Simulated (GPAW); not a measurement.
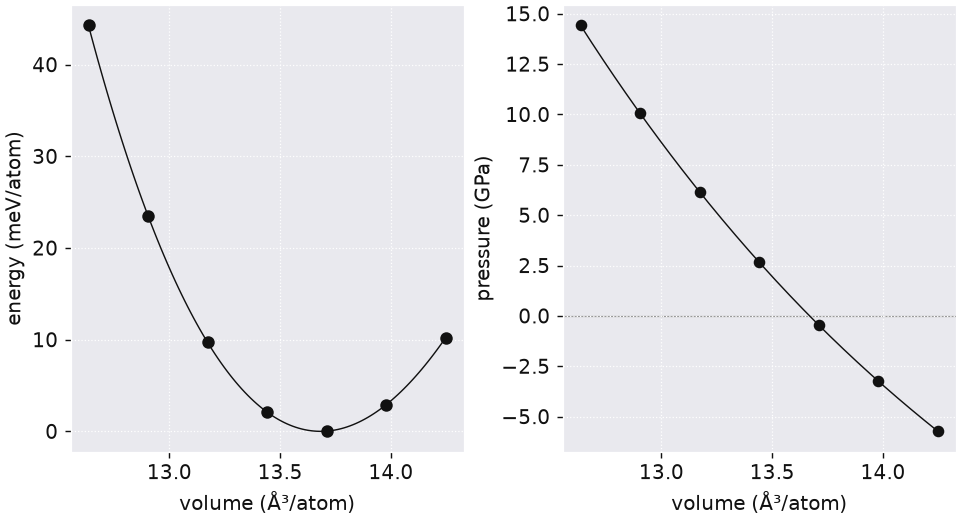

The plot gives the computed energy and pressure against volume for FeS₂, space group Pnnm (No. 58).

The given structure:
```
Fe S
1.0
     4.44000    0.00000    0.00000
     0.00000    5.39000    0.00000
     0.00000    0.00000    3.37000
Fe S
2 4
Cartesian
  2.2200 2.6950 1.6850
  0.0000 0.0000 0.0000
  3.1213 0.6737 1.6850
  3.5387 3.3687 0.0000
  1.3187 4.7162 1.6850
  0.9013 2.0212 0.0000
```

Computed with GPAW 26.7.0: PAW DFT in plane waves, on a grid or in atomic orbitals, collinear spins; energies at scaled volumes of the given cell, shape and fractions fixed, counted from the fit's minimum, third-order Birch-Murnaghan fit. Level: PBE, collinear spin.

- k mesh: 4×4×5
- occupations: Fermi–Dirac
- smearing width: 0.05 eV
- potentials: GPAW PAW data sets (gpaw data 1.2.1)
- wave cutoff: 600 eV
- program settings: basis pw

How stiff is the solid, and where is its volume at rest?

A third-order Birch–Murnaghan fit gives V0 = 13.68 Å³/atom, B0 = 152 GPa and B′ = 4.7.

How does the pressure vary with volume?

It falls from 14.42 GPa at volume 12.64 Å³/atom to −5.73 GPa at 14.25 Å³/atom, and changes sign near 13.67 Å³/atom.

Note: the atomic fractions, and in a volume scan the shape, are frozen while scaling, which makes layered, chain and framework solids too stiff.

The PBE equation of state behind this (6 atoms in its input) took 5.6 min of wall time on 4 MPI ranks of Arm Neoverse V1. The host was shared, so the time is rough.
